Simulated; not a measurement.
Read the following structure.

```xyz
8
Lattice="0.0000 -5.4505 0.0000 -5.5868 0.0000 0.0000 0.0000 0.0000 -5.4505" Properties=species:S:1:pos:R:3 pbc="T T T"
P    -1.3967   -4.0879   -4.0879
P    -4.1901   -1.3626   -4.0879
P    -4.1901   -4.0879   -1.3626
P    -1.3967   -1.3626   -1.3626
Ga    0.0000   -2.7252   -2.7252
Ga   -2.7934    0.0000   -2.7252
Ga   -2.7934   -2.7252    0.0000
Ga    0.0000    0.0000    0.0000
```

**Interpret the file: composition, symmetry and coordination.**

The material is GaP. Strictly the space group is I-4m2 (No. 119, within 0.01 Å). It is a distorted form of a face-centred cubic structure, space group F-43m (No. 216) within 0.25 Å: zinc blende (sphalerite type). The cell has 8 atoms, namely 4 Ga, 4 P. The polyhedra are GaP4 tetrahedra; they share corners. The coordination shell of P holds four Ga in a tetrahedral arrangement at 2.38 Å. Ga is coordinated by four P in a tetrahedral arrangement at 2.38 Å. The bonds build a three-dimensional framework.

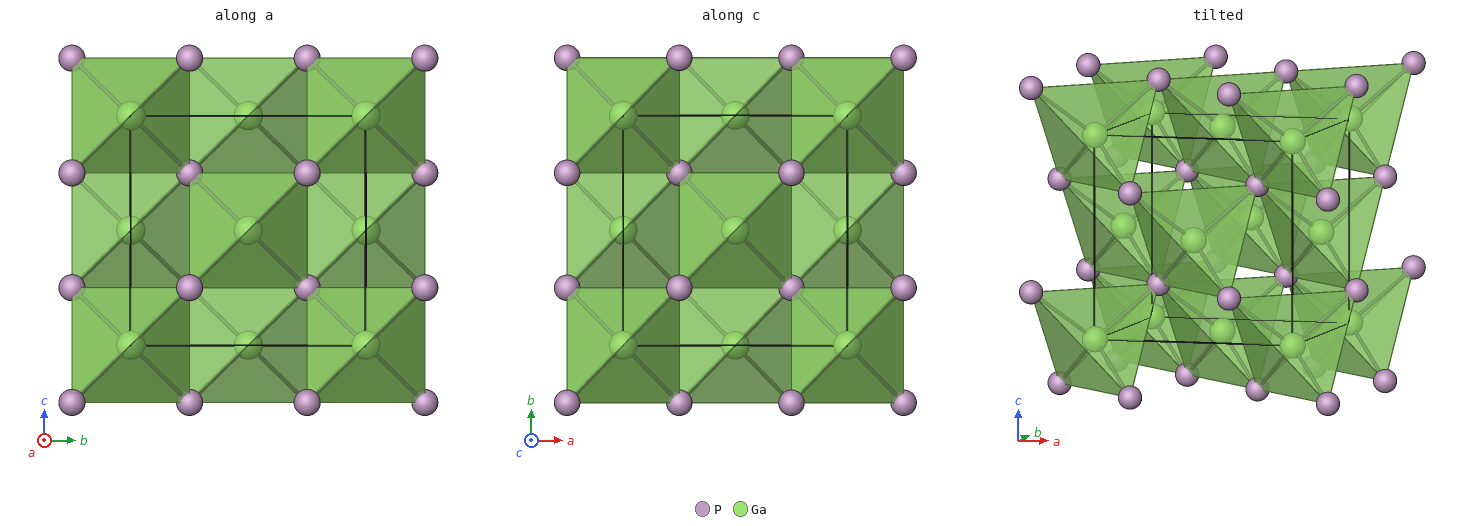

The figure gives a polyhedral picture of the atoms, viewed along the a axis, along the c axis and slightly off an axis. The frame is the drawn cell (a repeat of the simulation cell); atoms at its boundary are shown with their periodic copies. Some atoms of the next cells are drawn as well. Colours: gallium green, phosphorus pink.

Provenance: a structure as deposited in the Crystallography Open Database. The cell was then strained or its atoms displaced on purpose. A calculation with the program used it as input.

Time and hardware: the PBE single point behind this (2 atoms in its input) needed 2.8 s (wall time) on one thread of Intel Xeon at 2.7 GHz, with a peak memory of 0.36 GiB. Command: `dft run input.yaml --threads 1 --pin off --max-ram 2560MiB --backend cpu --events-out ev --progress --plain --runs-dir out`. The host was shared, so the time is rough. The program was a development build.
